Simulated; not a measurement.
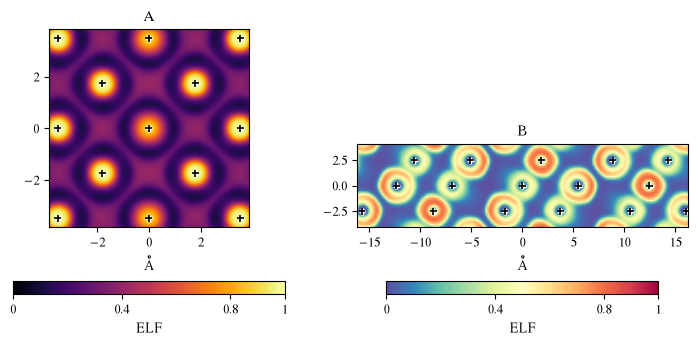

The ELF of 2 systems, each on a plane through atoms (crosses mark nuclei in the plane).

These are results of DFT r2SCAN, scalar-relativistic, plane waves, PAW, not measurements.

System 1: Bi₂Te₂Se, the (110) plane of the conventional cell. Space group R-3m; a cell that goes back to a database of computed crystals (as listed there, or changed since), not necessarily the ambient phase.

```
Bi Te Se
1.0
     4.32510    0.00000    0.00000
    -2.16255    3.74565    0.00000
     0.00000    0.00000   31.77785
Bi Te Se
6 6 3
Cartesian
  0.0000 2.4971 8.7341
  0.0000 0.0000 19.3267
  2.1626 1.2485 29.9192
  0.0000 2.4971 1.8587
  0.0000 0.0000 12.4512
  2.1626 1.2485 23.0437
  0.0000 0.0000 6.9829
  2.1626 1.2485 17.5754
  0.0000 2.4971 28.1679
  2.1626 1.2485 3.6100
  0.0000 2.4971 14.2025
  0.0000 0.0000 24.7950
  0.0000 0.0000 0.0000
  2.1626 1.2485 10.5925
  0.0000 2.4971 21.1853
```

System 2: FeCo₃, the (11̄0) plane of the conventional cell. Space group P4/mmm; a cell that goes back to a database of computed crystals (as listed there, or changed since), not necessarily the ambient phase; not relaxed (largest force 0.4 eV/Å); computed pressure about 7 GPa in this cell; spin-polarised.

> Which map belongs to which system?

Panel A is system 2, FeCo₃: the plane holds Fe and Co. Co–Co (2.46 Å): the ELF is about 0.25 at the midpoint: no localised pair shows between them. Panel B is system 1, Bi₂Te₂Se: the plane holds Bi, Te and Se. Bi–Te (3.05 Å): the ELF peaks at about 0.70 in the valence shell of Te, 1.3 Å from its nucleus, and drops to about 0.35 between the two atoms.

Run times: of two timed runs behind this (r2SCAN single point; inputs of 4 to 5 atoms), the shorter needed 81 s of wall time and the longer 7.9 min, on 1 to 2 threads of Intel Xeon at 2.5 GHz (Skylake/Cascade Lake) or Intel Xeon at 2.7 GHz. Launch command of the longer: `dft run input.yaml --threads 1 --pin off --max-ram 2560MiB --backend cpu --events-out ev --progress --plain --runs-dir out`. The hosts were shared, so the times are rough. The program was a development build.
